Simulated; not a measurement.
Geometry relaxation, with input and output: TaW (part 2 of 2)

Continued. System: TaW (interface cell, 8 atoms in the cell). Method: DFT r2SCAN, scalar-relativistic, plane waves, PAW, no spin polarisation; cutoff 500 eV, 13×13×2 k-mesh, Gaussian smearing of 0.1 eV. The structure derives from an entry of the Crystallography Open Database. It belongs to a series of runs on one base structure; here: coherent stack.

Geometry of the input (Å; fractional positions):
```
2.7439  0.0000  0.0000
-0.9146  2.5870  0.0000
7.2960  10.3182  18.7593
W  0.3937  0.3937  0.0267
W  0.4174  0.4174  0.1461
W  0.4410  0.4410  0.2655
W  0.4647  0.4647  0.3849
Ta 0.4647  0.4647  0.5099
Ta 0.4410  0.4410  0.6405
Ta 0.4174  0.4174  0.7711
Ta 0.3937  0.3937  0.9017
```

**Output, continued**
```
--- Per-component energies (eV) ---
  E_band       = -812.913060
  E_kinetic    = 3278.625872
  E_local      = -5294.333774  (includes V_loc(G=0)·N_el)
  E_nonlocal   = 67.369200
  E_hartree    = 1992.783102
  E_xc         = -1816.793447
  E_vxc        = -1932.339235  (∫ρ·V_xc dr)
  E_paw        = -68066.237828  (= ΣΔE_a)
  E_vpaw       = -1016.720424  (= ΣTr[D̂ρ^β])
  E_aug_tail   = 0.000128  (compensation charges beyond the density's cutoff)
  E_vtau       = 98.919667  (kinetic-family band-sum trace: ∫τ·v_τ [+ j·A + Jᵃ·Aᵃ] dr)
  E_ewald      = -11522.546786
  E_core_change = -5.376916  (= ΣΔE_core)
  E_smearing   = -0.026389  (= −TS)
  E_closure    = 0.000000  (closes the sum)
  Σ components = -81366.536838   (vs F -81366.536838, Δ=0.00e0)
--- Forces (eV/Å), atoms counted from 1 ---
  atom   1  W     -0.00000463    -0.00000655    -0.01072726
  atom   2  W     -0.00011394    -0.00016113    -0.00333083
  atom   3  W      0.00011394     0.00016113     0.00333083
  atom   4  W      0.00000463     0.00000655     0.01072726
  atom   5  Ta    -0.00258668    -0.00365811    -0.01104073
  atom   6  Ta     0.00328556     0.00464649    -0.00527855
  atom   7  Ta    -0.00328556    -0.00464649     0.00527855
  atom   8  Ta     0.00258668     0.00365811     0.01104073
  max |Σ_I F_I| component: 0.00e0 eV/Å
--- Stress (GPa, compression-positive) ---
        8.174727      -1.016075      -0.006364
       -1.016075       7.456254      -0.009000
       -0.006364      -0.009000      -0.070000
  P = ⅓ Tr σ = 5.1870 GPa (51.870 kbar)
--- Band table (eV; the first three rows and the last of 98) ---
  k-point 0: bands = ["-55.0908", "-55.0165", "-54.7925", "-54.7908", "-48.0615", "-48.0534", "-48.0027", "-47.9606", "-19.2277", "-18.7949", "-18.4085", "-18.3364", "-18.2153", "-18.0733", "-18.0484", "-18.0447", "-17.9820", "-17.9478", "-17.7897", "-17.7897", "-14.4786", "-14.2210", "-13.8566", "-13.5483", "-13.4959", "-13.4528", "-13.3563", "-13.2658", "-13.1582", "-13.1582", "-13.1026", "-13.0957", "11.1927", "12.1994", "12.6104", "13.8977", "13.9857", "14.5730", "15.1891", "15.6972", "17.3689", "17.9704", "18.6516", "19.2532", "19.3728", "19.3731", "19.4386", "19.7689", "19.9345", "20.0429", "20.3401", "20.3680", "20.3708", "20.4101", "20.7278", "20.8416", "21.2951", "21.5652", "22.5640", "22.9362", "22.9724", "23.3720", "23.3980", "23.4799", "23.6925"]
  k-point 1: bands = ["-55.0908", "-55.0165", "-54.7925", "-54.7908", "-48.0615", "-48.0534", "-48.0027", "-47.9606", "-19.2277", "-18.7949", "-18.4085", "-18.3364", "-18.2153", "-18.0733", "-18.0484", "-18.0447", "-17.9820", "-17.9478", "-17.7897", "-17.7897", "-14.4786", "-14.2211", "-13.8565", "-13.5483", "-13.4959", "-13.4528", "-13.3563", "-13.2658", "-13.1582", "-13.1582", "-13.1026", "-13.0957", "11.2068", "12.0480", "13.1146", "13.1882", "14.3617", "14.5950", "15.1463", "15.6893", "17.3690", "17.9696", "18.6592", "19.1980", "19.3755", "19.4206", "19.5220", "19.6873", "19.8830", "20.0247", "20.0441", "20.3374", "20.4318", "20.7302", "20.8362", "21.0437", "21.2445", "21.2745", "22.8203", "22.9340", "22.9703", "23.1477", "23.3901", "23.4003", "23.4799"]
  k-point 2: bands = ["-55.0853", "-55.0130", "-54.7886", "-54.7870", "-48.0546", "-48.0470", "-47.9968", "-47.9556", "-19.2092", "-18.8005", "-18.4204", "-18.3882", "-18.1916", "-18.1094", "-18.0789", "-18.0765", "-17.9847", "-17.9815", "-17.8192", "-17.8189", "-14.4579", "-14.2120", "-13.8624", "-13.5694", "-13.5271", "-13.4877", "-13.3888", "-13.3136", "-13.1972", "-13.1969", "-13.1424", "-13.1326", "11.4213", "12.3018", "13.0765", "13.6642", "14.5072", "14.8014", "15.3829", "15.9255", "17.4157", "17.9992", "18.6732", "19.1359", "19.1856", "19.2314", "19.5205", "19.6450", "19.7764", "19.9266", "20.1042", "20.3133", "20.4988", "20.5286", "20.7245", "20.9759", "21.0156", "21.4783", "22.7311", "22.7609", "22.7972", "23.2254", "23.3243", "23.4740", "23.4842"]
  k-point 97: bands = ["-54.9528", "-54.8971", "-54.6686", "-54.6679", "-47.8719", "-47.8684", "-47.8222", "-47.7908", "-19.3181", "-19.1367", "-18.9073", "-18.9040", "-18.8752", "-18.8522", "-18.6883", "-18.5219", "-18.4435", "-18.3962", "-18.1774", "-18.0265", "-14.7373", "-14.6856", "-14.5766", "-14.4731", "-14.1252", "-14.0683", "-14.0352", "-13.9543", "-13.8788", "-13.8484", "-13.6416", "-13.4351", "14.7491", "15.2095", "15.2847", "15.5662", "15.8315", "16.0952", "16.4256", "16.5943", "16.9299", "16.9395", "17.1142", "17.1323", "17.6258", "18.8093", "18.9795", "18.9948", "20.2856", "20.4059", "21.1020", "21.6147", "21.7034", "21.7971", "22.7322", "22.7605", "22.8259", "23.0601", "23.4238", "23.7298", "25.3877", "25.5160", "25.5560", "25.7487", "25.7816"]
--- Relaxed structure (3 steps of the walk, 2 accepted, 1 SCFs on fresh bases) ---
  F+E_penalty+E_count = -81366.53683836 eV   max|allowed force component| = 1.104e-2 eV/Å   (the final SCF, on the basis selected at the relaxed cell)
  cell:  # Å, volume = 132.5097 Å³
    - [2.743887745336332, -7.808803942311251e-10, 5.485546880705956e-5]
    - [-0.9146292491483322, 2.5869621751408083, 5.4855455526486854e-5]
    - [7.296410968513345, 10.318683348274197, 18.668152675797053]
  atoms:
    - { symbol: W, position: [0.3948392689339181, 0.3948392689339181, 0.026632667865938382] }
    - { symbol: W, position: [0.4177723000608514, 0.4177723000608512, 0.1460316808400239] }
    - { symbol: W, position: [0.44059610873914856, 0.4405961087391481, 0.2655573741599762] }
    - { symbol: W, position: [0.4635291398660819, 0.46352913986608146, 0.3849563871340618] }
    - { symbol: Ta, position: [0.4664391567426942, 0.4664391567426929, 0.5091865019352625] }
    - { symbol: Ta, position: [0.44248529955816096, 0.4424852995581601, 0.6399930615208271] }
    - { symbol: Ta, position: [0.4158831092418396, 0.4158831092418378, 0.7715959934791732] }
    - { symbol: Ta, position: [0.391929252057305, 0.3919292520573041, 0.9024025530647378] }
--- Löwdin populations: 8 sites ---
  site symbol       q [e]
     0      W     13.8380
     1      W     13.8454
     2      W     13.8454
     3      W     13.8380
     4     Ta     12.9230
     5     Ta     12.9291
     6     Ta     12.9291
     7     Ta     12.9230
  spilling = 0.008602 (of n_electrons = 108.000000)
```

**File populations.tsv**
```
# site	symbol	l	j	q
# orbitals = lowdin
# n_electrons = 108.000000
# spilling = 0.008602
0	W	0_5S	-	1.960099
0	W	0_6S	-	0.876504
0	W	1_5P	-	5.986020
0	W	2_5D	-	5.015407
1	W	0_5S	-	1.961795
1	W	0_6S	-	0.888893
1	W	1_5P	-	5.987169
1	W	2_5D	-	5.007513
2	W	0_5S	-	1.961795
2	W	0_6S	-	0.888893
2	W	1_5P	-	5.987169
2	W	2_5D	-	5.007513
3	W	0_5S	-	1.960099
3	W	0_6S	-	0.876504
3	W	1_5P	-	5.986020
3	W	2_5D	-	5.015407
4	Ta	0_5S	-	1.945682
4	Ta	0_6S	-	0.847324
4	Ta	1_5P	-	5.975833
4	Ta	2_5D	-	4.154158
5	Ta	0_5S	-	1.945064
5	Ta	0_6S	-	0.845055
5	Ta	1_5P	-	5.974467
5	Ta	2_5D	-	4.164528
6	Ta	0_5S	-	1.945064
6	Ta	0_6S	-	0.845055
6	Ta	1_5P	-	5.974467
6	Ta	2_5D	-	4.164528
7	Ta	0_5S	-	1.945682
7	Ta	0_6S	-	0.847324
7	Ta	1_5P	-	5.975833
7	Ta	2_5D	-	4.154158
```

**Trajectory as extended XYZ (Å, eV, eV/Å), 4 frames, from step=1 to step=4**
```
8
Lattice="2.7439 0.0000 0.0000 -0.9146 2.5870 0.0000 7.2960 10.3182 18.7593" Properties=species:S:1:pos:R:3:forces:R:3 step=1 energy=-81366.52898 pressure_GPa=3.81
W     0.9146    1.2935    0.5000    0.0038   0.0054  -0.0754
W     1.8293    2.5870    2.7404   -0.0021  -0.0030  -0.0338
W     2.7439    3.8804    4.9807    0.0021   0.0030   0.0338
W     3.6585    5.1739    7.2211   -0.0038  -0.0054   0.0754
Ta    4.5705    6.4637    9.5660   -0.0052  -0.0074  -0.1509
Ta    5.4799    7.7498   12.0155    0.0015   0.0021  -0.0697
Ta    6.3893    9.0358   14.4649   -0.0015  -0.0021   0.0697
Ta    7.2987   10.3219   16.9144    0.0052   0.0074   0.1509
8
Lattice="2.7439 0.0000 0.0004 -0.9146 2.5870 0.0004 7.2986 10.3218 18.4360" Properties=species:S:1:pos:R:3:forces:R:3 step=2 energy=-81366.47762 pressure_GPa=9.06 accepted=F
W     0.9200    1.3010    0.4837    0.0001   0.0001   0.3255
W     1.8309    2.5892    2.6865    0.0006   0.0008   0.1335
W     2.7433    3.8797    4.9022   -0.0006  -0.0008  -0.1335
W     3.6542    5.1679    7.1050   -0.0001  -0.0001  -0.3255
Ta    4.5649    6.4558    9.3452    0.0183   0.0259   0.4932
Ta    5.4807    7.7509   11.7680   -0.0156  -0.0221   0.2331
Ta    6.3921    9.0398   14.2568    0.0156   0.0221  -0.2331
Ta    7.3079   10.3349   16.6796   -0.0183  -0.0259  -0.4932
8
Lattice="2.7439 0.0000 0.0001 -0.9146 2.5870 0.0001 7.2964 10.3187 18.6682" Properties=species:S:1:pos:R:3:forces:R:3 step=3 energy=-81366.53713 pressure_GPa=5.19
W     0.9166    1.2962    0.4972    0.0000   0.0000  -0.0107
W     1.8297    2.5876    2.7262   -0.0001  -0.0002  -0.0033
W     2.7436    3.8800    4.9575    0.0001   0.0002   0.0033
W     3.6567    5.1714    7.1865    0.0000   0.0000   0.0107
Ta    4.5685    6.4608    9.5056   -0.0026  -0.0037  -0.0110
Ta    5.4791    7.7486   11.9475    0.0033   0.0046  -0.0053
Ta    6.3906    9.0377   14.4043   -0.0033  -0.0046   0.0053
Ta    7.3012   10.3255   16.8462    0.0026   0.0037   0.0110
8
Lattice="2.7439 0.0000 0.0001 -0.9146 2.5870 0.0001 7.2964 10.3187 18.6682" Properties=species:S:1:pos:R:3:forces:R:3 step=4 energy=-81366.53684 pressure_GPa=5.19
W     0.9166    1.2962    0.4972    0.0000   0.0000  -0.0107
W     1.8297    2.5876    2.7262   -0.0001  -0.0002  -0.0033
W     2.7436    3.8800    4.9575    0.0001   0.0002   0.0033
W     3.6567    5.1714    7.1865    0.0000   0.0000   0.0107
Ta    4.5685    6.4608    9.5056   -0.0026  -0.0037  -0.0110
Ta    5.4791    7.7486   11.9475    0.0033   0.0046  -0.0053
Ta    6.3906    9.0377   14.4043   -0.0033  -0.0046   0.0053
Ta    7.3012   10.3255   16.8462    0.0026   0.0037   0.0110
```

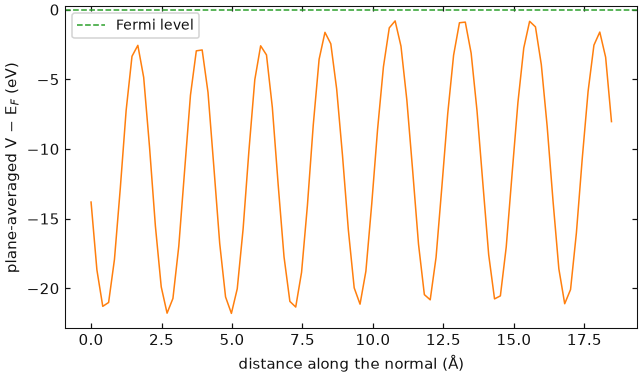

**Figure 1.** Plane average of the electrostatic potential energy of an electron across the cell, from the Fermi level.

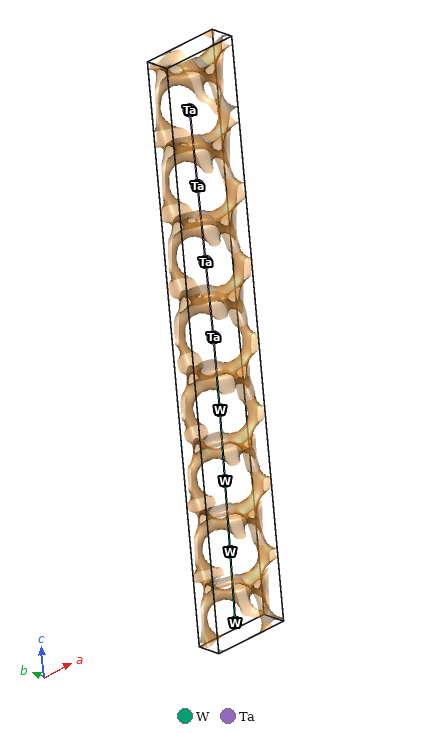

**Figure 2.** Isosurface of the electron localisation function at 0.45 (orange), seen at an oblique angle. Only the valence region is drawn (cores and ρ < 0.01 e/Å³ removed). Sticks mark near contacts. The outline is the calculation cell. Profiles from the grid: W–W (2.73 Å): the ELF is about 0.40 at the midpoint; no localised pair between them. Ta–Ta (2.74 Å): the ELF is about 0.30 at the midpoint; no localised pair between them. The fields are those of the smooth PAW valence density.

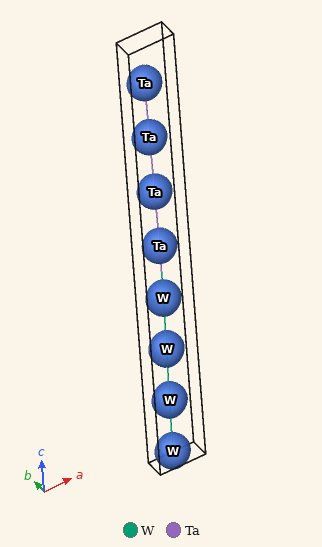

**Figure 3.** Isosurface of the valence pseudo-density at 0.8 e/Å³ (blue), seen slightly off an axis. Sticks mark near contacts. The outline is the calculation cell. At this value the density breaks into separate islands; it holds about 65 % of the electrons treated as valence (semicore included). It is pinched off along the W–W (2.73 Å), Ta–Ta (2.74 Å), Ta–W (2.81 Å) and Ta–Ta (2.91 Å) contacts. On the grid the lowest density along these lines, outside the cores, is 0.42 e/Å³ (W–W, 2.73 Å), 0.37 e/Å³ (Ta–Ta, 2.74 Å), 0.35 e/Å³ (Ta–W, 2.81 Å) and 0.28 e/Å³ (Ta–Ta, 2.91 Å).

**Results in brief**

- outcome: converged
- electrons treated: 108
- free energy: −81366.5368 eV
- Fermi energy: 20.697 eV
- gap on the k-point mesh: none (metallic)
- final volume: 132.51 Å³
- largest force (length of the vector) at the end: 0.012 eV/Å
- wall time: 3.8 min (CPU time 7.6 min)
- peak memory: 1.3 GiB

**Notes**

Spin–orbit coupling is left out, which matters for Ta and W.

Hardware used: 2 threads of Arm Neoverse V1. The host was shared with other jobs. The program was a development build.
